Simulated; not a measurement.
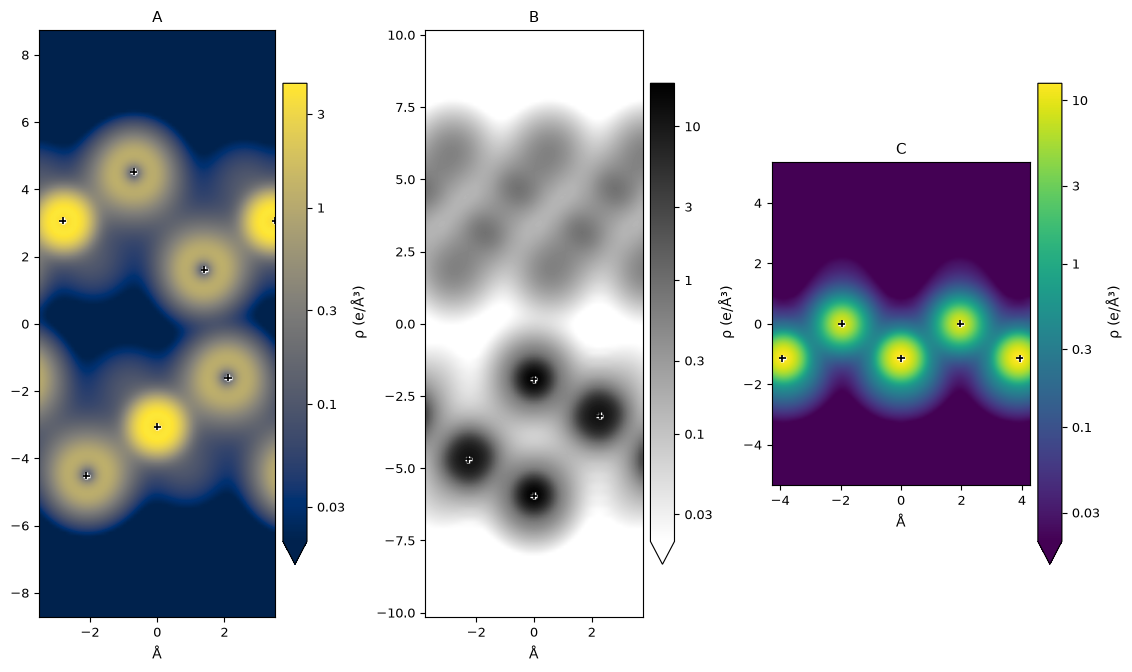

The valence pseudo-density of 3 systems, each on a plane through atoms (crosses mark nuclei in the plane).

The calculation used DFT PBE+D3(BJ), scalar-relativistic, plane waves, PAW.

System 1: TePt (slab), the (110) plane of the calculation cell, a cut from vacuum to vacuum. A point of a scan over the structure, not its minimum; PAW files of the earlier set (soft_1).

System 2: ZrS2 (slab), the (110) plane of the calculation cell, a cut from vacuum to vacuum. A point of a scan over the structure, not its minimum; PAW files of the earlier set (soft_1).

```
CELL_PARAMETERS angstrom
3.64924 0.00000 0.00000
-1.82462 3.16034 0.00000
0.00000 0.00000 23.33461
ATOMIC_POSITIONS crystal
Zr 0.00000 0.00000 0.25536
S 0.33333 0.66667 0.31787
S 0.66667 0.33333 0.19285
Zr 0.55556 0.44444 0.51794
S 0.88889 0.11111 0.58045
S 0.22222 0.77778 0.45543
```

System 3: SnO (slab), the (100) plane of the calculation cell, a cut from vacuum to vacuum. A point of a scan over the structure, not its minimum; PAW files of the earlier set (soft_1).

Match each panel to its system.

Answer. Panel A is system 2, ZrS2: the plane holds Zr and S. Zr–S (2.56 Å): the density is about 0.44 e/Å³ at the midpoint. Panel B is system 1, TePt: the plane holds Te and Pt. Te–Pt (2.61 Å): the density is about 0.55 e/Å³ at the midpoint. Panel C is system 3, SnO: the plane holds Sn and O. Sn–O (2.27 Å): ρ at the midpoint is about 0.43 e/Å³.

Cost: 3 timed runs behind this (PBE+D3(BJ) single point; inputs of 4 to 8 atoms) took 4.7 to 9.2 s of wall time each, on 1 to 4 threads of AMD EPYC 9R45 (Zen 5). Launch command of the longest: `dft run input.yaml --threads 4 --pin off --max-ram 12288MiB --backend cpu --events-out ev --progress --plain --runs-dir out`. The hosts were shared with other jobs. The program was a development build.
